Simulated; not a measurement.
**Run report: ZnO, geometry relaxation (part 2 of 2)**

The same run, continued: ZnO (P6₃mc, 4 atoms in the cell); DFT, PBE, plane waves, PAW, Ueff = -5 eV on Zn p, no spin polarisation; cutoff 420 eV, 9×9×6 k-mesh, Gaussian smearing of 0.02 eV. The structure derives from a Materials Project entry. Some settings of this run were made unusual or wrong on purpose.

Geometry of the input (Å; fractional positions):
```
3.2374  0.0000  0.0000
-1.6187  2.8036  0.0000
0.0000  0.0000  5.2221
Zn 0.6667  0.3333  0.5006
Zn 0.3333  0.6667  0.0006
O  0.6667  0.3333  0.8797
O  0.3333  0.6667  0.3797
```

The program's output, continued
```
SCF iter   1: F=—  HF=-7777.744007 eV  |F-HF|=—  |Δ(HF+E_count)|=         —  Δρ=1.79e-4  dr2=7.68e-6  ethr=2.31e-8  ⟨swp⟩=2.1  Hψ=5261  notcnv=0
preconditioner: auto → Resta (q_TF=auto, 2.597 Å⁻¹)  ε∞=8.1  [insulator: Δε(μ)=1.001 eV  Ē_g=12.011 eV  σ=0.020 eV  W_gap=1.00  n_scr=22 (ndim 8)  ℏωp=32.0 eV  f_vac=0.022  D(μ)=0.00/eV (n_scr^D=0)  ε∞_Penn≈8.1]
SCF iter   2: F=—  HF=-7777.744005 eV  |F-HF|=—  |Δ(HF+E_count)|=   2.25e-6  Δρ=8.24e-5  dr2=1.39e-6  ethr=2.13e-8  ⟨swp⟩=2.6  Hψ=1935  notcnv=0
SCF iter   3: F=—  HF=-7777.744004 eV  |F-HF|=—  |Δ(HF+E_count)|=   3.22e-7  Δρ=2.85e-5  dr2=3.11e-7  ethr=3.87e-9  ⟨swp⟩=2.1  Hψ=1711  notcnv=0
SCF iter   4: F=-7777.744004 eV  HF=-7777.744004 eV  |F-HF|=4.43e-9  |Δ(HF+E_count)|=   1.95e-8  Δρ=1.20e-5  dr2=5.62e-8  ethr=3.03e-10  ⟨swp⟩=4.9  Hψ=4244  notcnv=0
SCF 6 converged in 4 iterations: F = -7777.744004 eV  dr2 = 5.62e-8
relax step   6: F+E_penalty+E_count = -7777.74400424 eV  Δ(F+E_penalty+E_count) = +1.757e-4 eV  max|allowed force component| = 1.505e-4 eV/Å  Δτ_max = 0.0006 Å  P = +0.004 GPa  Ω = 48.432 Å³  energy of the carried Pulay correction = -2.071e-4 eV  (4 SCF iters, dr2 threshold 1.09e-7 eV, accepted)
iter 1 solved again at ethr=1.67e-7 eV; its pass at ethr=3.10e-3 eV (dr2=6.03e-5 eV) is discarded
SCF iter   1: F=—  HF=-7777.744215 eV  |F-HF|=—  |Δ(HF+E_count)|=         —  Δρ=4.58e-5  dr2=7.92e-8  ethr=1.67e-7  ⟨swp⟩=3.0  Hψ=7526  notcnv=0
preconditioner: auto → Resta (q_TF=auto, 2.597 Å⁻¹)  ε∞=8.1  [insulator: Δε(μ)=1.002 eV  Ē_g=12.012 eV  σ=0.020 eV  W_gap=1.00  n_scr=22 (ndim 8)  ℏωp=32.0 eV  f_vac=0.022  D(μ)=0.00/eV (n_scr^D=0)  ε∞_Penn≈8.1]
SCF iter   2: F=—  HF=-7777.744222 eV  |F-HF|=—  |Δ(HF+E_count)|=   7.61e-6  Δρ=2.35e-5  dr2=3.33e-8  ethr=2.20e-10  ⟨swp⟩=2.4  Hψ=1882  notcnv=0
SCF iter   3: F=—  HF=-7777.744225 eV  |F-HF|=—  |Δ(HF+E_count)|=   2.97e-6  Δρ=6.01e-6  dr2=9.58e-9  ethr=9.26e-11  ⟨swp⟩=2.0  Hψ=1822  notcnv=0
SCF iter   4: F=—  HF=-7777.744225 eV  |F-HF|=—  |Δ(HF+E_count)|=   5.09e-8  Δρ=3.27e-6  dr2=1.29e-9  ethr=2.66e-11  ⟨swp⟩=2.0  Hψ=1814  notcnv=0
SCF iter   5: F=—  HF=-7777.744225 eV  |F-HF|=—  |Δ(HF+E_count)|=   5.15e-8  Δρ=1.60e-6  dr2=1.04e-9  ethr=3.59e-12  ⟨swp⟩=2.0  Hψ=1902  notcnv=0
SCF iter   6: F=—  HF=-7777.744225 eV  |F-HF|=—  |Δ(HF+E_count)|=  3.33e-10  Δρ=5.23e-7  dr2=1.02e-10  ethr=2.89e-12  ⟨swp⟩=2.1  Hψ=1812  notcnv=0
SCF iter   7: F=-7777.744225 eV  HF=-7777.744225 eV  |F-HF|=2.73e-12  |Δ(HF+E_count)|=  2.86e-10  Δρ=1.46e-7  dr2=8.68e-12  ethr=1.00e-12  ⟨swp⟩=4.6  Hψ=3924  notcnv=0
SCF 7 converged in 7 iterations: F = -7777.744225 eV  dr2 = 8.68e-12
relax step   7: F+E_penalty+E_count = -7777.74422516 eV  Δ(F+E_penalty+E_count) = -2.209e-4 eV  max|allowed force component| = 3.115e-5 eV/Å  Δτ_max = 0.0000 Å  P = +0.006 GPa  Ω = 48.432 Å³  stress off target by 1.82e-2 GPa  SCF on the basis re-selected at this cell (its energy is not comparable with the rows above)  (7 SCF iters)
```

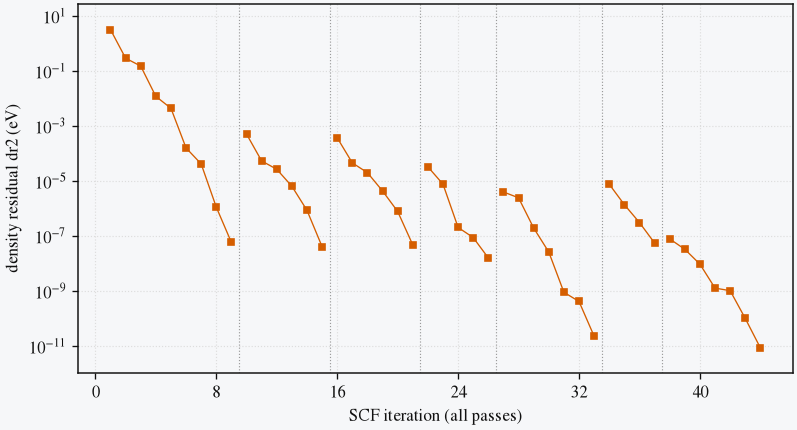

Figure 1. Convergence of the self-consistent field: density residual dr2 against the SCF iteration. The dotted lines part the SCF passes of the relaxation: geometry steps, rejected trials and re-solves on a re-selected basis. The 7 passes take 4 to 9 iterations each, 44 in all.

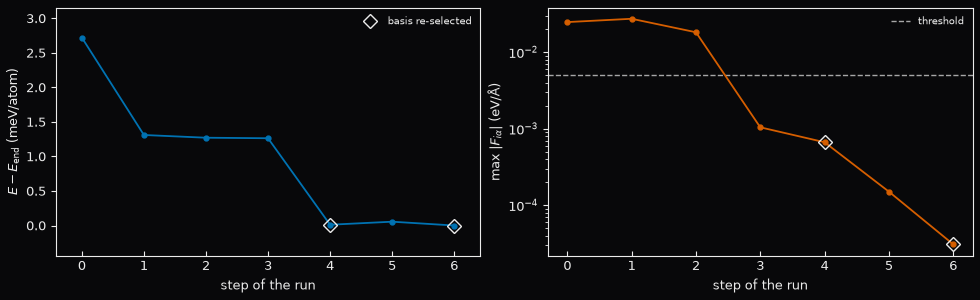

Figure 2. Progress of the relaxation, step by step (the first geometry is step 0 here and step 1 in the log).

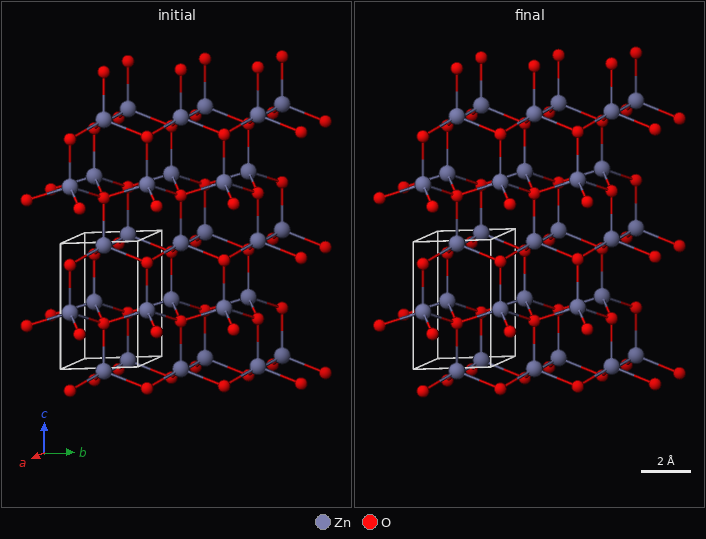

Figure 3. Before (left) and after (right) the relaxation, at one scale (ball-and-stick view of the cell of the calculation, repeated 2 × 3 × 2, with bonded neighbours outside it, seen slightly off an axis). Over 4 geometry steps the energy falls by 2.7 meV per atom. Largest force component: 0.025 eV/Å at the start, under 0.0001 eV/Å at the end. Pressure: 3.16 GPa at the start and 0.01 GPa at the end. The largest moves relative to the cell, 0.007 Å, are those of Zn1, Zn2, O3 and O4. Largest moves by element: O 0.007 Å, Zn 0.007 Å. The volume changes by +2.2 %, with a = b 3.237 → 3.252 Å (+0.4 %), c 5.222 → 5.290 Å (+1.3 %). Distances before and after: Zn1–O4 1.973 → 1.988 Å, Zn1–O3 1.980 → 1.991 Å. The space group stays P6_3mc (No. 186). The energy change given includes the shifts at the re-selections in mid-walk, which come without any move. A last SCF at the same geometry on a re-selected plane-wave basis shifts the energy by −0.1 meV per atom. (Atoms are counted from 1 in the order of the input.)

```
basis re-selected at this cell: Δ(F+E_penalty+E_count) = -2.209e-4 eV, ΔP = +0.002 GPa vs the last step (what re-selecting the basis moved, of the pressure what is left beyond the Pulay correction that the steps carried, after the strain that the cell walked since its last selection, with what the two solves' SCF thresholds leave and, on support functions, any second-order correction that the steps lacked; it is no measure of the basis error at this ecutwfc). This SCF's stress stands 1.82e-2 GPa from its target on what of the cell is left free (relax.cell.stress_tol is 5.00e-2 GPa) and its largest allowed force component is 3.11e-5 eV/Å (relax.f_tol is 5.00e-3 eV/Å): within both
SCF converged after 7 iterations
Free energy (F): -7777.744225 eV
Harris-Foulkes:  -7777.744225 eV  (|F-HF|=2.73e-12)
Internal energy: -7777.744225 eV  (E = F + TS)
E sigma→0 (E₀):  -7777.744225 eV
Fermi energy:    7.074897 eV
--- Per-component energies (eV) ---
  E_band       = 46.788238
  E_kinetic    = 607.072601
  E_local      = -4015.719025  (includes V_loc(G=0)·N_el)
  E_nonlocal   = 1333.199545
  E_hartree    = 1645.430066
  E_xc         = -418.742028
  E_vxc        = -288.337761  (∫ρ·V_xc dr)
  E_hubbard    = -4.247495  (on-site DFT+U / exact-exchange correction)
  E_vhub       = -3.372991  (the Hubbard potential's part of the band-sum identity)
  E_paw        = -3978.802394  (= ΣΔE_a)
  E_vpaw       = -876.918387  (= ΣTr[D̂ρ^β])
  E_aug_tail   = 0.004148  (compensation charges beyond the density's cutoff)
  E_ewald      = -2945.939644
  E_smearing   = -0.000000  (= −TS)
  E_closure    = 0.000000  (closes the sum)
  Σ components = -7777.744225   (vs F -7777.744225, Δ=0.00e0)
--- Forces (eV/Å), atoms counted from 1 ---
  atom   1  Zn    -0.00000000     0.00000000    -0.00003041
  atom   2  Zn     0.00000000    -0.00000000    -0.00003041
  atom   3  O      0.00000000    -0.00000000     0.00003188
  atom   4  O     -0.00000000     0.00000000     0.00003188
  max |Σ_I F_I| component: 2.95e-6 eV/Å
--- Stress (GPa, compression-positive) ---
        0.000630      -0.000000       0.000000
       -0.000000       0.000630      -0.000000
        0.000000      -0.000000       0.018226
  P = ⅓ Tr σ = 0.0065 GPa (0.065 kbar)
--- Band table (eV; the first three rows and the last of 48) ---
  k-point 0: bands = ["-11.3915", "-10.9274", "0.8611", "1.1689", "1.1689", "1.1735", "1.3572", "1.3572", "2.3730", "2.3730", "2.5680", "2.5680", "2.7952", "5.7630", "5.7630", "6.4839", "6.5740", "6.5740", "7.5756", "11.5692", "14.1477", "18.3530"]
  k-point 1: bands = ["-11.6186", "-11.0052", "0.8148", "1.1233", "1.1765", "1.1765", "1.3388", "1.3388", "2.3904", "2.3904", "2.5601", "2.5601", "3.0440", "5.8178", "5.8178", "5.9529", "6.5207", "6.5207", "7.7669", "11.2690", "14.4451", "18.3716"]
  k-point 2: bands = ["-11.6315", "-11.2031", "0.7747", "0.9793", "1.2006", "1.2006", "1.2933", "1.2933", "2.4351", "2.4351", "2.5340", "2.5340", "3.6420", "5.1446", "5.9673", "5.9673", "6.3738", "6.3738", "8.6333", "10.5473", "15.2037", "17.7328"]
  k-point 47: bands = ["-10.8346", "-10.8346", "1.1049", "1.1049", "1.2344", "1.2344", "1.9012", "1.9012", "2.3559", "2.3559", "2.8482", "2.8482", "3.0833", "3.0833", "3.8411", "3.8411", "5.2655", "5.2655", "13.5677", "13.5677", "13.7503", "13.7503"]
Occupation matrices written to [file]
--- Relaxed structure (5 steps of the walk, 5 accepted, 2 SCFs on fresh bases) ---
  F+E_penalty+E_count = -7777.74422516 eV   max|allowed force component| = 3.115e-5 eV/Å   (the final SCF, on the basis selected at the relaxed cell)
  cell:  # Å, volume = 48.4319 Å³
    - [3.2515415831016856, -2.899410507832039e-11, 3.600476942469785e-35]
    - [-1.6257707915257333, 2.815917612442027, -4.158203218943394e-34]
    - [5.807807421640591e-35, -7.409790049799558e-34, 5.289593704533332]
  atoms:
    - { symbol: Zn, position: [0.6666666666666666, 0.33333333333333337, 0.5019977608038121] }
    - { symbol: Zn, position: [0.33333333333333326, 0.6666666666666667, 0.001997760803811986] }
    - { symbol: O, position: [0.6666666666666666, 0.33333333333333337, 0.8783122391961881] }
    - { symbol: O, position: [0.33333333333333326, 0.6666666666666667, 0.37831223919618795] }
```

Trajectory as extended XYZ (Å, eV, eV/Å), 7 frames, from step=1 to step=7
```
4
Lattice="3.2374 0.0000 0.0000 -1.6187 2.8036 0.0000 0.0000 0.0000 5.2221" Properties=species:S:1:pos:R:3:forces:R:3 step=1 energy=-7777.73334 pressure_GPa=3.16
Zn    1.6187    0.9345    2.6141    0.0000   0.0000   0.0247
Zn    0.0000    1.8691    0.0031    0.0000   0.0000   0.0247
O     1.6187    0.9345    4.5939    0.0000   0.0000  -0.0247
O     0.0000    1.8691    1.9829    0.0000   0.0000  -0.0247
4
Lattice="3.2454 0.0000 0.0000 -1.6227 2.8106 0.0000 0.0000 0.0000 5.2551" Properties=species:S:1:pos:R:3:forces:R:3 step=2 energy=-7777.73898 pressure_GPa=1.40
Zn    1.6227    0.9369    2.6330    0.0000   0.0000   0.0273
Zn    0.0000    1.8737    0.0054    0.0000   0.0000   0.0273
O     1.6227    0.9369    4.6207    0.0000   0.0000  -0.0273
O     0.0000    1.8737    1.9931    0.0000   0.0000  -0.0273
4
Lattice="3.2521 0.0000 0.0000 -1.6260 2.8164 0.0000 0.0000 0.0000 5.2822" Properties=species:S:1:pos:R:3:forces:R:3 step=3 energy=-7777.73914 pressure_GPa=0.01
Zn    1.6260    0.9388    2.6492    0.0000   0.0000   0.0182
Zn    0.0000    1.8776    0.0081    0.0000   0.0000   0.0182
O     1.6260    0.9388    4.6419    0.0000   0.0000  -0.0182
O     0.0000    1.8776    2.0008    0.0000   0.0000  -0.0182
4
Lattice="3.2515 0.0000 0.0000 -1.6258 2.8159 0.0000 0.0000 0.0000 5.2848" Properties=species:S:1:pos:R:3:forces:R:3 step=4 energy=-7777.73917 pressure_GPa=-0.01
Zn    1.6258    0.9386    2.6523    0.0000   0.0000   0.0010
Zn    0.0000    1.8773    0.0099    0.0000   0.0000   0.0010
O     1.6258    0.9386    4.6423    0.0000   0.0000  -0.0011
O     0.0000    1.8773    1.9999    0.0000   0.0000  -0.0011
4
Lattice="3.2515 0.0000 0.0000 -1.6258 2.8159 0.0000 0.0000 0.0000 5.2848" Properties=species:S:1:pos:R:3:forces:R:3 step=5 energy=-7777.74418 pressure_GPa=0.14
Zn    1.6258    0.9386    2.6523    0.0000   0.0000   0.0007
Zn    0.0000    1.8773    0.0099    0.0000   0.0000   0.0007
O     1.6258    0.9386    4.6423    0.0000   0.0000  -0.0007
O     0.0000    1.8773    1.9999    0.0000   0.0000  -0.0007
4
Lattice="3.2515 0.0000 0.0000 -1.6258 2.8159 0.0000 0.0000 0.0000 5.2896" Properties=species:S:1:pos:R:3:forces:R:3 step=6 energy=-7777.74400 pressure_GPa=0.00
Zn    1.6258    0.9386    2.6554    0.0000   0.0000  -0.0002
Zn    0.0000    1.8773    0.0106    0.0000   0.0000  -0.0002
O     1.6258    0.9386    4.6459    0.0000   0.0000   0.0001
O     0.0000    1.8773    2.0011    0.0000   0.0000   0.0001
4
Lattice="3.2515 0.0000 0.0000 -1.6258 2.8159 0.0000 0.0000 0.0000 5.2896" Properties=species:S:1:pos:R:3:forces:R:3 step=7 energy=-7777.74423 pressure_GPa=0.01
Zn    1.6258    0.9386    2.6554    0.0000   0.0000   0.0000
Zn    0.0000    1.8773    0.0106    0.0000   0.0000   0.0000
O     1.6258    0.9386    4.6459    0.0000   0.0000   0.0000
O     0.0000    1.8773    2.0011    0.0000   0.0000   0.0000
```

Outcome

- outcome: converged
- space group (tolerance 0.01 Å): P6₃mc (186)
- electrons treated: 36
- free energy: −7777.7442 eV
- Fermi energy: 7.075 eV
- gap on the k-point mesh: 1.00 eV
- pressure: 0.01 GPa
- final volume: 48.43 Å³
- largest force (length of the vector) at the end: under 0.001 eV/Å
- final cell: a = 3.252 Å, b = 3.252 Å, c = 5.290 Å, α = 90.00°, β = 90.00°, γ = 120.00°
- wall time: 7.6 s (CPU time 53 s)
- peak memory: 0.49 GiB

A setting was made wrong on purpose: an enormous or negative U (`hamiltonian.hubbard`). Such a U lies far outside the physical range. The program still converged; that alone doesn't make its numbers results for the intended system.

Hardware: 8 threads of Arm Neoverse V1. The host was shared with other jobs. The program was a development build.
